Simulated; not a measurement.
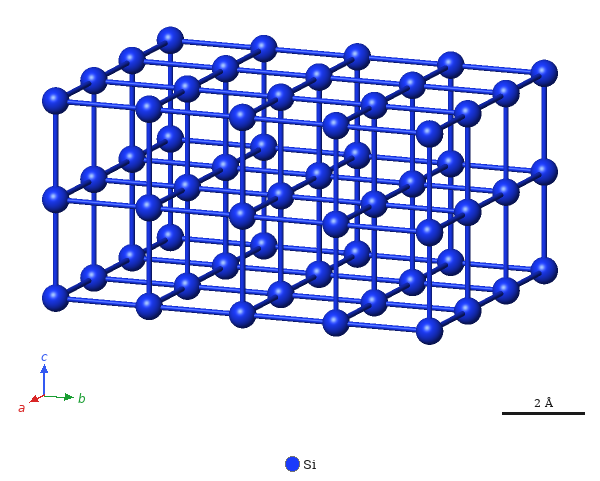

**Figure 1.** The starting structure (ball-and-stick view of the cell of the calculation, repeated 3 × 4 × 2, seen slightly off an axis). An atom can appear more than once, as a periodic image.

**Si: geometry relaxation**

System: Si (1 atom in the cell).
Method: DFT PBEsol, scalar-relativistic, plane waves, PAW, no spin polarisation.

The structure was made by swapping elements on the sites of another compound; it need not be a known phase. It belongs to a series of runs on one base structure; here: P -> Si on all its sites, cell and atoms relaxed.

## The input
```yaml
crystal:
  lattice:
    - [2.4801351267, 0.0, 0.0]
    - [0.0, 2.4801351267, 0.0]
    - [0.0, 0.0, 2.4801578607]
  atoms:
    - { symbol: Si, position: [0.0, 0.0, 0.0] }
basis:
  ecutwfc: 420
kpoints:
  mp_grid: { grid: [16, 16, 16] }
hamiltonian:
  xc: pbesol
scf:
  occupations: { method: gaussian, width: 0.1 }
output:
  forces: true
  stress: true
  eigenvalues: true
  write_density: true
  write_potential: true
  elf: true
  volumetric_format: npy
relax:
  adjacent_minimum: "off"
  f_tol: 0.01
  max_steps: 60
  cell: { stress_tol: 0.1 }
```

Hardware: 1 thread of Intel Xeon @ 2.70GHz, 189 GiB of memory available, shared host.

Launch command:
```bash
dft run input.yaml --threads 1 --pin off --max-ram 2560MiB --backend cpu --events-out ev --progress --plain --runs-dir out
```

## What the program printed
```
Warning: 32 symmetry operations that the atoms keep within the bar at which the run's group was sought (crystal.symmetry.tolerance 1.0e-5, or twice it) were not taken beside the 16 unitary ones that the detection took (of a slab, those that keep its plane). If the more symmetric cell is meant, write the vectors of crystal.lattice to more decimals, or, with the positions in fractional coordinates, give it by lengths and angles (which lays the cell in the standard orientation, to which the deck's other Cartesian keys then refer), with the lengths that are meant to be equal typed equal, the angles likewise, and each angle that the symmetry fixes typed at its exact value (of a frozen-density pass: in the run whose state it reads). The detection then takes those 32 too, where the atoms keep them as a group. The lattice (crystal.lattice as typed, or as saved on a frozen-density pass laid at its state's geometry) misses each of them by more than the tolerance, the farthest off changing a squared length by the fraction 1.8e-5. The run does not impose them: its cell is that one, or, where this deck is also told that its lattice was moved onto its group, that cell laid onto the operations that were taken. If the cell is strained on purpose, what lies past the tolerance is rightly left out.
Engine: dft, x86_64-unknown-linux-gnu
Pseudopotentials: kind: paw
Pseudopotential: Si, paw, valence charge 4, recommended cutoff 420 eV (normal), Si.paw
Functional definition: PBEsol
  exchange = pbesol_x
  correlation = pbesol_c
Crystal: 1 atoms, lattice volume = 15.256 Å³
Basis set: ecut = 420 eV, 305 PW (Γ), exchange–correlation on 36×36×36 points (8 copies of the dense FFT grid, shifted against one another)
Bands: 6, of which v1, the nominal top of the filled ones, is band 2 counted from 1 (1 counted from 0)
Symmetry: 16 space group operations
k-points: 405 of 4096
Non-local potential: Si, projectors of the file, l = 0: 2, l = 1: 2, l = 2: 2
PAW form: soft (Blöchl's): semilocal exchange-correlation on the pseudo side does not see the compensation charge
PAW frozen core: Si, regenerated for the run's functional, and the local potential with it (the file was generated under x = pbe(κ = 0.804, μ = 0.2195149727645171), c = pbe(β = 0.06672455060314922))
PAW one-centre angular grid: Si, 110 points (default); XC on 64 Gauss nodes
Initial density: superposition of atomic densities (neutral atoms: chi_scale 0, normalization atom), corrected by the library's trained network
Initial wavefunctions: pseudopotential atomic-orbital guess
Functional: x = pbesol(κ = 0.804, μ = 0.12345679012345678), c = pbesol(β = 0.046)
SCF iter   1: F=—  HF=-621.222364 eV  |F-HF|=—  |Δ(HF+E_count)|=         —  Δρ=2.43e-3  dr2=6.00e-4  ethr=1.77e-3  ⟨swp⟩=5.3  Hψ=23127  notcnv=0
preconditioner: auto → none  [metal: Δε(μ)=0.067 eV  Ē_g=13.897 eV  σ=0.100 eV  W_gap=0.35  n_scr=0 (ndim 8)  ℏωp=19.0 eV  f_vac=0.000  D(μ)=0.37/eV (n_scr^D=0)]
SCF iter   2: F=—  HF=-621.222391 eV  |F-HF|=—  |Δ(HF+E_count)|=   2.66e-5  Δρ=1.25e-3  dr2=1.63e-4  ethr=1.50e-5  ⟨swp⟩=1.5  Hψ=5908  notcnv=0
SCF iter   3: F=—  HF=-621.222409 eV  |F-HF|=—  |Δ(HF+E_count)|=   1.86e-5  Δρ=1.35e-4  dr2=3.70e-6  ethr=4.09e-6  ⟨swp⟩=2.0  Hψ=3221  notcnv=0
SCF iter   4: F=—  HF=-621.222376 eV  |F-HF|=—  |Δ(HF+E_count)|=   3.29e-5  Δρ=4.78e-5  dr2=4.32e-7  ethr=9.25e-8  ⟨swp⟩=1.0  Hψ=2431  notcnv=0
iter 5 did not close the SCF: its close was put off for the readings that it lacked (scf_convergence_deferred on its scf_iter line)
SCF iter   5: F=-621.222376 eV  HF=-621.222376 eV  |F-HF|=2.19e-9  |Δ(HF+E_count)|=   1.78e-7  Δρ=5.16e-6  dr2=5.21e-9  ethr=1.08e-8  ⟨swp⟩=2.0  Hψ=3223  notcnv=0
SCF iter   6: F=-621.222376 eV  HF=-621.222376 eV  |F-HF|=4.60e-11  |Δ(HF+E_count)|=   1.72e-9  Δρ=7.00e-7  dr2=9.82e-11  ethr=1.30e-10  ⟨swp⟩=4.5  Hψ=9803  notcnv=0
SCF 1 converged in 6 iterations: F = -621.222376 eV  dr2 = 9.82e-11
  greatest PAW one-centre occupation: 0.665 electrons in one spin orbital (limit 2), on the Si atom at site 0 (counted from 0), in its partial waves of l = 0
relax step   1: F+E_penalty+E_count = -621.22237614 eV  Δ(F+E_penalty+E_count) = +0.000e0 eV  max|allowed force component| = 0.000e0 eV/Å  Δτ_max = 0.0000 Å  P = +4.343 GPa  Ω = 15.256 Å³  (6 SCF iters, dr2 threshold 1.00e-7 eV, accepted)
Crystal: 1 atoms, lattice volume = 15.672 Å³
Initial density: handed on by an earlier stage of this run
Initial wavefunctions: those handed on with the density
iter 1 solved again at ethr=2.32e-6 eV; its pass at ethr=3.10e-3 eV (dr2=9.28e-5 eV) is discarded
SCF iter   1: F=—  HF=-621.229376 eV  |F-HF|=—  |Δ(HF+E_count)|=         —  Δρ=8.33e-4  dr2=8.94e-5  ethr=2.32e-6  ⟨swp⟩=2.1  Hψ=24865  notcnv=0
preconditioner: auto → none  [insulator: Δε(μ)=0.113 eV  Ē_g=13.677 eV  σ=0.100 eV  W_gap=0.52  n_scr=0 (ndim 8)  ℏωp=18.8 eV  f_vac=0.000  D(μ)=0.36/eV (n_scr^D=0)  ε∞_Penn≈2.9]
SCF iter   2: F=—  HF=-621.229312 eV  |F-HF|=—  |Δ(HF+E_count)|=   6.30e-5  Δρ=4.02e-4  dr2=1.99e-5  ethr=2.24e-6  ⟨swp⟩=1.0  Hψ=2430  notcnv=0
SCF iter   3: F=-621.229305 eV  HF=-621.229305 eV  |F-HF|=1.27e-8  |Δ(HF+E_count)|=   7.78e-6  Δρ=1.57e-5  dr2=1.78e-8  ethr=2.50e-9  ⟨swp⟩=7.4  Hψ=15648  notcnv=0
SCF 2 converged in 3 iterations: F = -621.229305 eV  dr2 = 1.78e-8
  greatest PAW one-centre occupation: 0.664 electrons in one spin orbital (limit 2), on the Si atom at site 0 (counted from 0), in its partial waves of l = 0
relax step   2: F+E_penalty+E_count = -621.22930471 eV  Δ(F+E_penalty+E_count) = -6.929e-3 eV  max|allowed force component| = 0.000e0 eV/Å  Δτ_max = 0.0000 Å  P = +1.114 GPa  Ω = 15.672 Å³  energy of the carried Pulay correction = -7.047e-5 eV  (3 SCF iters, dr2 threshold 1.00e-7 eV, accepted)
Crystal: 1 atoms, lattice volume = 15.821 Å³
iter 1 solved again at ethr=2.89e-7 eV; its pass at ethr=3.10e-3 eV (dr2=1.16e-5 eV) is discarded
SCF iter   1: F=—  HF=-621.229859 eV  |F-HF|=—  |Δ(HF+E_count)|=         —  Δρ=2.94e-4  dr2=1.12e-5  ethr=2.89e-7  ⟨swp⟩=2.0  Hψ=23752  notcnv=0
preconditioner: auto → none  [insulator: Δε(μ)=0.126 eV  Ē_g=13.602 eV  σ=0.100 eV  W_gap=0.55  n_scr=0 (ndim 8)  ℏωp=18.7 eV  f_vac=0.000  D(μ)=0.37/eV (n_scr^D=0)  ε∞_Penn≈2.9]
SCF iter   2: F=—  HF=-621.229824 eV  |F-HF|=—  |Δ(HF+E_count)|=   3.51e-5  Δρ=1.43e-4  dr2=2.53e-6  ethr=2.81e-7  ⟨swp⟩=1.0  Hψ=2430  notcnv=0
SCF iter   3: F=-621.229823 eV  HF=-621.229823 eV  |F-HF|=1.80e-9  |Δ(HF+E_count)|=   8.50e-7  Δρ=5.51e-6  dr2=2.11e-9  ethr=2.50e-9  ⟨swp⟩=6.0  Hψ=10640  notcnv=0
SCF 3 converged in 3 iterations: F = -621.229823 eV  dr2 = 2.11e-9
relax step   3: F+E_penalty+E_count = -621.22982345 eV  Δ(F+E_penalty+E_count) = -5.187e-4 eV  max|allowed force component| = 0.000e0 eV/Å  Δτ_max = 0.0000 Å  P = +0.062 GPa  Ω = 15.821 Å³  energy of the carried Pulay correction = -9.524e-5 eV  (3 SCF iters, dr2 threshold 1.00e-7 eV, accepted)
Initial wavefunctions: pseudopotential atomic-orbital guess (no wavefunctions were taken with the density)
iter 1 solved again at ethr=1.19e-7 eV; its pass at ethr=3.10e-3 eV (dr2=4.74e-6 eV) is discarded
SCF iter   1: F=—  HF=-621.229970 eV  |F-HF|=—  |Δ(HF+E_count)|=         —  Δρ=2.63e-5  dr2=9.38e-9  ethr=1.19e-7  ⟨swp⟩=2.9  Hψ=30039  notcnv=0
SCF iter   2: F=—  HF=-621.229938 eV  |F-HF|=—  |Δ(HF+E_count)|=   3.20e-5  Δρ=1.37e-5  dr2=2.90e-9  ethr=2.35e-10  ⟨swp⟩=2.0  Hψ=3261  notcnv=0
SCF iter   3: F=—  HF=-621.229938 eV  |F-HF|=—  |Δ(HF+E_count)|=   1.57e-8  Δρ=1.01e-6  dr2=5.82e-11  ethr=7.25e-11  ⟨swp⟩=2.0  Hψ=3243  notcnv=0
SCF iter   4: F=-621.229938 eV  HF=-621.229938 eV  |F-HF|=7.96e-13  |Δ(HF+E_count)|=  1.24e-11  Δρ=3.33e-7  dr2=6.70e-12  ethr=1.00e-12  ⟨swp⟩=5.0  Hψ=6963  notcnv=0
SCF 4 converged in 4 iterations: F = -621.229938 eV  dr2 = 6.70e-12
relax step   4: F+E_penalty+E_count = -621.22993784 eV  Δ(F+E_penalty+E_count) = -1.144e-4 eV  max|allowed force component| = 0.000e0 eV/Å  Δτ_max = 0.0000 Å  P = +0.073 GPa  Ω = 15.821 Å³  stress off target by 7.34e-2 GPa  SCF on the basis re-selected at this cell (its energy is not comparable with the rows above)  (4 SCF iters)
```

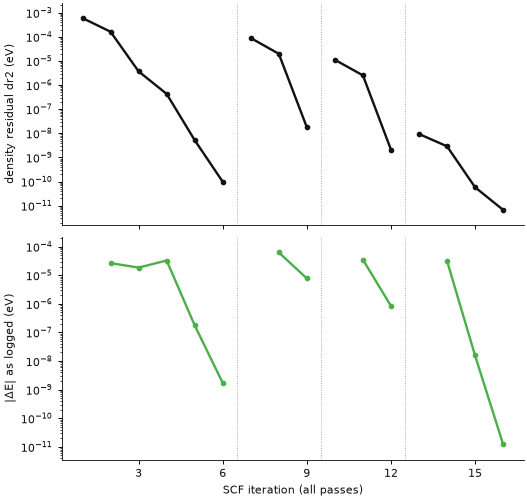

**Figure 2.** Convergence of the self-consistent field: density residual dr2 and size of the energy change against the SCF iteration. The dotted lines part the SCF passes of the relaxation: geometry steps, rejected trials and re-solves on a re-selected basis. The passes take 6, 3, 3 and 4 iterations.

```
basis re-selected at this cell: Δ(F+E_penalty+E_count) = -1.144e-4 eV, ΔP = +0.011 GPa vs the last step (what re-selecting the basis moved, of the pressure what is left beyond the Pulay correction that the steps carried, after the strain that the cell walked since its last selection, with what the two solves' SCF thresholds leave and, on support functions, any second-order correction that the steps lacked; it is no measure of the basis error at this ecutwfc). This SCF's stress stands 7.34e-2 GPa from its target on what of the cell is left free (relax.cell.stress_tol is 1.00e-1 GPa) and its largest allowed force component is 0.00e0 eV/Å (relax.f_tol is 1.00e-2 eV/Å): within both
SCF converged after 4 iterations
Free energy (F): -621.229938 eV
Harris-Foulkes:  -621.229938 eV  (|F-HF|=7.96e-13)
Internal energy: -621.228112 eV  (E = F + TS)
E sigma→0 (E₀):  -621.229025 eV
Entropy (-TS):   -0.001826 eV (-1.826 meV/atom)
Fermi energy:    8.964185 eV
--- Per-component energies (eV) ---
  E_band       = 14.776164
  E_kinetic    = 40.718841
  E_local      = -5.408603  (includes V_loc(G=0)·N_el)
  E_nonlocal   = 25.786605
  E_hartree    = 1.689680
  E_xc         = -55.266422
  E_vxc        = -47.569783  (∫ρ·V_xc dr)
  E_paw        = -498.583094  (= ΣΔE_a)
  E_vpaw       = -2.130263  (= ΣTr[D̂ρ^β])
  E_aug_tail   = 0.000006  (compensation charges beyond the density's cutoff)
  E_ewald      = -130.196685
  E_core_change = 0.031561  (= ΣΔE_core)
  E_smearing   = -0.001826  (= −TS)
  E_closure    = -0.000000  (closes the sum)
  Σ components = -621.229938   (vs F -621.229938, Δ=0.00e0)
--- Forces (eV/Å), atoms counted from 1 ---
  atom   1  Si    -0.00000000     0.00000000     0.00000000
  max |Σ_I F_I| component: 6.16e-33 eV/Å
--- Stress (GPa, compression-positive) ---
        0.073429       0.000000       0.000000
        0.000000       0.073429       0.000000
        0.000000       0.000000       0.073033
  P = ⅓ Tr σ = 0.0733 GPa (0.733 kbar)
--- Band table (eV; the first three rows and the last of 405) ---
  k-point 0: bands = ["-4.3910", "16.4645", "16.4646", "16.8192", "16.8193", "16.8193"]
  k-point 1: bands = ["-4.3027", "14.4629", "16.5360", "16.8924", "16.8924", "18.6813"]
  k-point 2: bands = ["-4.0385", "12.2866", "16.7472", "17.1108", "17.1108", "20.3917"]
  k-point 404: bands = ["9.5872", "9.5872", "9.5872", "12.8670", "14.0652", "14.0652"]
--- Relaxed structure (3 steps of the walk, 3 accepted, 1 SCFs on fresh bases) ---
  F+E_penalty+E_count = -621.22993784 eV   max|allowed force component| = 0.000e0 eV/Å   (the final SCF, on the basis selected at the relaxed cell)
  cell:  # Å, volume = 15.8212 Å³
    - [2.510420352445447, 1.9259240597853147e-34, 0.0]
    - [1.9259240597853147e-34, 2.510420352445447, 0.0]
    - [0.0, 0.0, 2.510425278772982]
  atoms:
    - { symbol: Si, position: [0.0, 0.0, 0.0] }
```

## Trajectory as extended XYZ (Å, eV, eV/Å), 4 frames, from step=1 to step=4
```
1
Lattice="2.4801 0.0000 0.0000 0.0000 2.4801 0.0000 0.0000 0.0000 2.4802" Properties=species:S:1:pos:R:3:forces:R:3 step=1 energy=-621.22238 pressure_GPa=4.34
Si    0.0000    0.0000    0.0000    0.0000   0.0000   0.0000
1
Lattice="2.5025 0.0000 0.0000 0.0000 2.5025 0.0000 0.0000 0.0000 2.5025" Properties=species:S:1:pos:R:3:forces:R:3 step=2 energy=-621.22930 pressure_GPa=1.11
Si    0.0000    0.0000    0.0000    0.0000   0.0000   0.0000
1
Lattice="2.5104 0.0000 0.0000 0.0000 2.5104 0.0000 0.0000 0.0000 2.5104" Properties=species:S:1:pos:R:3:forces:R:3 step=3 energy=-621.22982 pressure_GPa=0.06
Si    0.0000    0.0000    0.0000    0.0000   0.0000   0.0000
1
Lattice="2.5104 0.0000 0.0000 0.0000 2.5104 0.0000 0.0000 0.0000 2.5104" Properties=species:S:1:pos:R:3:forces:R:3 step=4 energy=-621.22994 pressure_GPa=0.07
Si    0.0000    0.0000    0.0000    0.0000   0.0000   0.0000
```

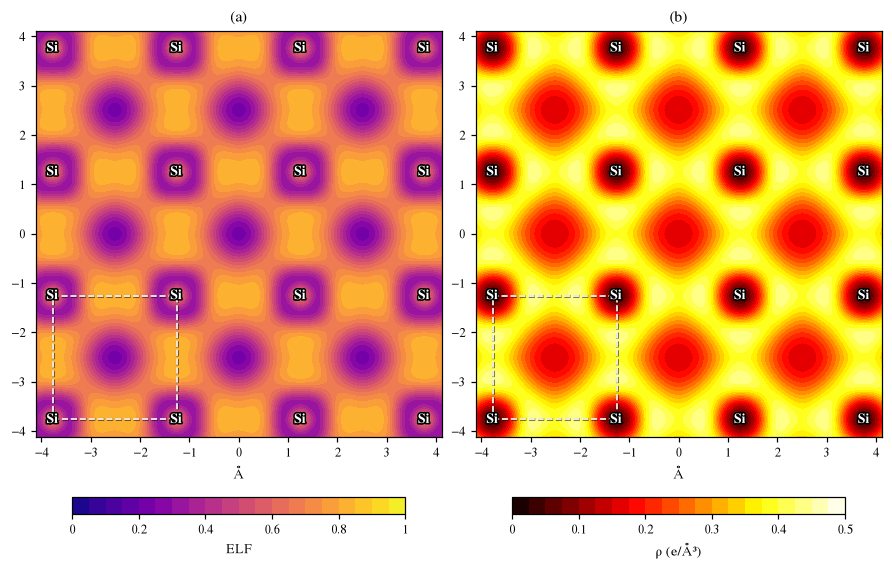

**Figure 3.** (a) electron localisation function; (b) valence pseudo-density on the (100) plane of the conventional cell. Atoms in the plane: Si. Si–Si (2.51 Å): the density is about 0.4 e/Å³ at the midpoint, a local maximum along the line; the ELF peaks at about 0.85 between the atoms, which marks localised, shared-pair bonding. Away from the nuclei the density in this plane falls to 0.15 e/Å³ at its lowest. The fields are those of the smooth PAW valence density.

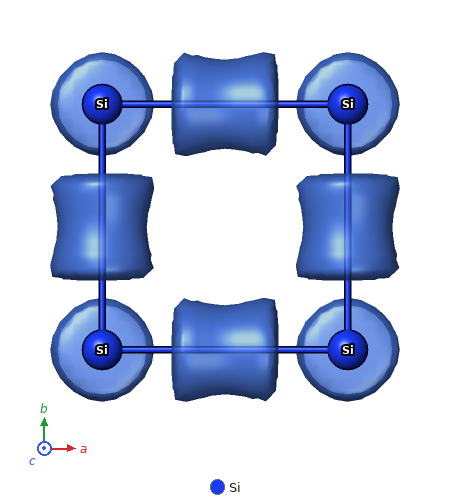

**Figure 4.** Isosurface of the electron localisation function at 0.7 (blue), seen along the c axis. Core shells and regions of very low density are left out. Sticks mark near contacts. The outline is the cell set on symmetry axes.

## Results in brief

| quantity | value |
| --- | --- |
| outcome | converged |
| space group (tolerance 0.01 Å) | Pm-3m (221) |
| electrons treated | 4 |
| free energy | −621.2299 eV |
| Fermi energy | 8.964 eV |
| gap on the k-point mesh | none (metallic) |
| pressure | 0.07 GPa |
| final volume | 15.82 Å³ |
| largest force (length of the vector) at the end | under 0.001 eV/Å |
| final cell | a = 2.510 Å, b = 2.510 Å, c = 2.510 Å, α = 90.00°, β = 90.00°, γ = 90.00° |
| wall time | 13 s |
| peak memory | 0.37 GiB |

## Remarks

The program warns: near-symmetries of the structure were not used.
